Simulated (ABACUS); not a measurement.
# Energy of NaH along an even scaling of the cell

System: NaH (2 atoms in the cell).
Method: Kohn-Sham DFT of a periodic cell, PBE, PseudoDojo NC SR 0.4.1 PBE standard, no spin polarisation (ABACUS 3.10.1).

The 7 runs differ only in the geometry, by an even scaling of the cell at fixed fractional positions. The structure derives from an entry of the Crystallography Open Database.

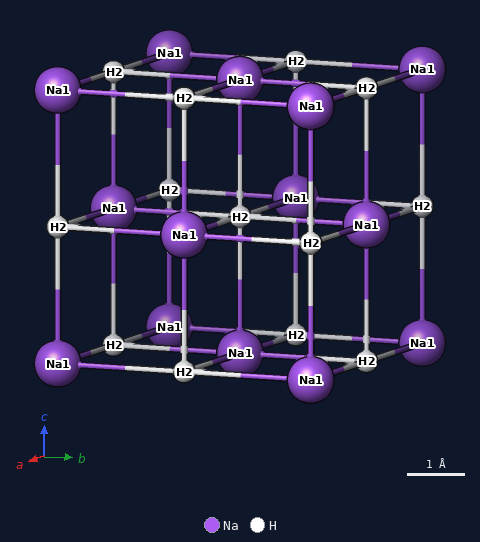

Figure 1. The structure of run 4 (ball-and-stick view of the cell 4 times as large as that of the calculation, set on its symmetry axes, seen slightly off an axis; atoms are numbered from 1 in the order of the input).

**The input of run 4**
```
INPUT_PARAMETERS
suffix              NaH
calculation         scf
basis_type          lcao
pseudo_dir          ./
orbital_dir         ./
symmetry            1
dft_functional      pbe
ecutwfc             100
pseudo_rcut         10
nspin               1
nbands              9
ks_solver           genelpa
smearing_method     fd
smearing_sigma      0.00367493
scf_thr             1e-07
scf_nmax            100
mixing_type         broyden
mixing_beta         0.7
cal_force           1
cal_stress          1
out_mul             1
```

**File STRU of run 4**
```
ATOMIC_SPECIES
Na 22.9898 Na.upf
H 1.0080 H.upf

NUMERICAL_ORBITAL
Na_confined-atom_9au_3s2p1d.orb
H_confined-atom_6au_2s1p.orb

LATTICE_CONSTANT
1.8897261246

LATTICE_VECTORS
0.0000000000 2.4400000000 2.4400000000
2.4400000000 0.0000000000 2.4400000000
2.4400000000 2.4400000000 0.0000000000

ATOMIC_POSITIONS
Direct

Na
0.0
1
0.0000000000 0.0000000000 0.0000000000 1 1 1

H
0.0
1
0.5000000000 0.5000000000 0.5000000000 1 1 1
```

**File KPT of run 4**
```
K_POINTS
0
Gamma
9 9 9 0 0 0
```

Command:
```bash
OMP_NUM_THREADS=1 mpirun -np 4 abacus > log
```

Run 6 differs from it as follows:
```diff
-0.0000000000 2.4400000000 2.4400000000
-2.4400000000 0.0000000000 2.4400000000
-2.4400000000 2.4400000000 0.0000000000
+0.0000000000 2.4721089453 2.4721089453
+2.4721089453 0.0000000000 2.4721089453
+2.4721089453 2.4721089453 0.0000000000
```

**Results, with one run withheld**

| run | volume per atom (Å³) | free energy per atom, from the lowest run given (meV) | pressure (GPa) | gap on the mesh (eV) |
| --- | --- | --- | --- | --- |
| 1 | 13.655 | 0.84 | 0.73 | 4.16 |
| 2 | 13.946 | 0.00 | 0.21 | 4.11 |
| 3 | 14.236 | 0.10 | −0.27 | 4.07 |
| 4 | 14.527 | 0.92 | −0.70 | 4.02 |
| 5 | 14.817 | 2.61 | −1.09 | 3.98 |
| 6 | 15.108 | ? | ? | ? |
| 7 | 15.398 | 7.78 | −1.76 | 3.90 |

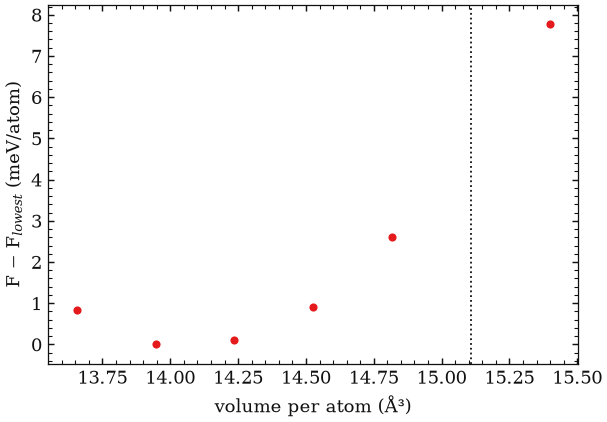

Figure 2. Free energy per atom of the runs given; the dotted line marks run 6.

What should run 6 give?

A cubic polynomial in V^(−2/3) (the Birch–Murnaghan form), fitted to the 6 runs given, misses them by at most 0.04 meV per atom. With x = V^(−2/3) − 0.16886 Å⁻², it reads F = 0.51651 − 427.69 x + 77843 x² − 24216 x³ (meV per atom). At run 6 it gives 4.89 meV per atom, and the run itself gives 4.90. The slope of the fit gives a pressure −dF/dV of −1.44 GPa there, and the run prints −1.44 GPa. The fit has its minimum at 14.066 Å³ per atom, where V d²F/dV² gives 23.2 GPa: the bulk modulus at this level, since symmetry fixes the shape and the positions. The gap on the mesh goes, without turning, from 4.16 eV in run 1 to 3.90 eV in run 7; run 6 has 3.94 eV. These are gaps of this functional on this mesh, which can miss the band edges; they aren't the measured gap.

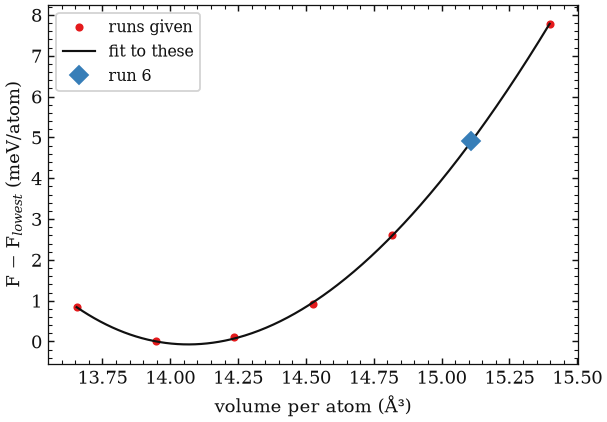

Figure 3. The fit and the withheld run.

**Some lines of the output (run 6)**
```
[...]
                             Volume (A^3) = 30.2157
 E_Fermi        0.0198029328         0.2694327238
 E_Fermi        0.1916560027         2.6076136927
 E_Fermi        0.1926181451         2.6207043115
 E_Fermi        0.1916682947         2.6077809340
 E_Fermi        0.1914871899         2.6053168766
 E_Fermi        0.1914663315         2.6050330830
 E_Fermi        0.1914667656         2.6050389895
 E_KS(sigma->0) -92.6204457536       -1260.1658135484
 E_Fermi        0.1914666642         2.6050376100
 final etot is -1260.1658135 eV
 EFERMI = 2.60503761 eV
 TOTAL-PRESSURE: -14.410856 KBAR
 !FINAL_ETOT_IS -1260.1658135484397008 eV
```

Notes: Points of doubt noted for this run: home made orbitals.

Wall times with 2 atoms in the input: PBE equation of state (6 runs), 4.8 to 5.8 s each; PBE single point, 5.5 s. They ran on 4 MPI ranks of AMD EPYC 7B13 (Zen 3). This isn't a like-for-like benchmark. The hosts were shared with other jobs, which can slow a run.
